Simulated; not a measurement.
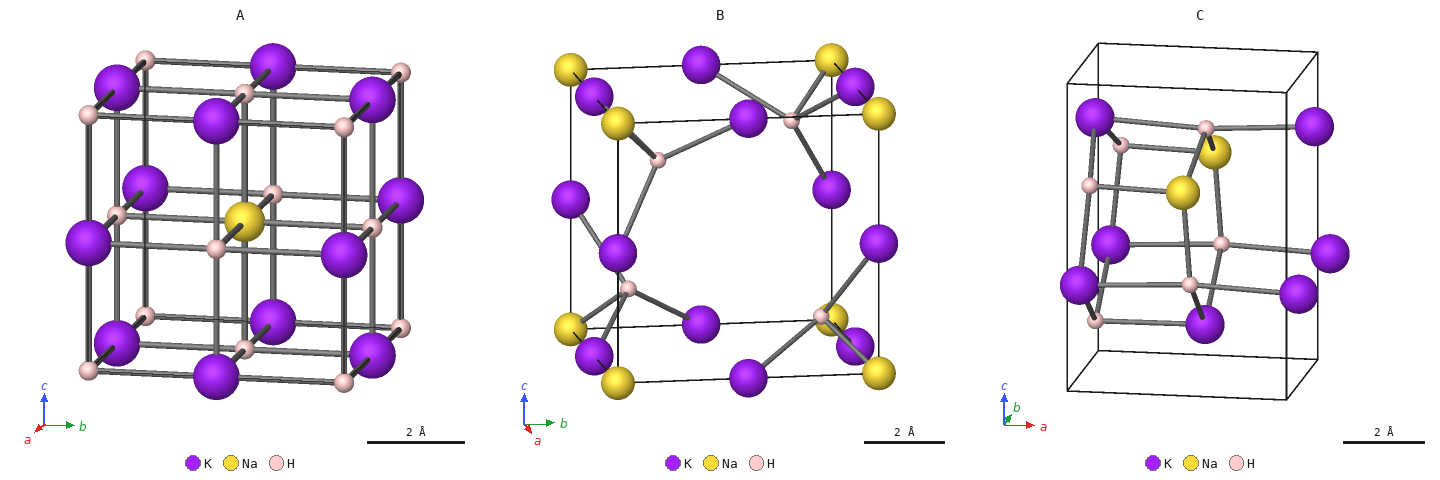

Three structures of K₃NaH₄, each relaxed to rest (conventional cells in solid outline, small ones repeated, each panel with its own scale). Method: DFT, PBEsol, plane waves, PAW, without spin polarisation.

**Name the structure in each panel.**

A: 8 atoms a cell on a primitive cubic lattice, Pm-3m; B: 8 atoms a cell on a primitive cubic lattice, P-43m; C: 8 atoms a cell on a primitive monoclinic lattice, Pm.

**Rank them by energy, lowest first.**

A, then C (+28 meV/atom) and B (+109 meV/atom), energies at zero smearing.

**Collect the results in a table.**

| panel | structure | E − E(lowest) (meV/atom) | volume (Å³/atom) | gap (eV) |
| --- | --- | --- | --- | --- |
| A | Pm-3m | 0 | 20.2 | 2.06 |
| C | Pm | 28 | 24.1 | 3.02 |
| B | P-43m | 109 | 37.3 | 3.42 |

Some of these may be structure types tried for this composition rather than known phases, and the most stable form need not be among them. Gaps are taken on the k-mesh, the band path or extra points of each run.

Run times: 3 timed runs behind this (PBEsol relaxation; inputs of 8 atoms) took 3.5 to 63 s of wall time each, on 4 threads of various Arm Neoverse and Intel Xeon processors. The hosts were shared, and the program was a development build.
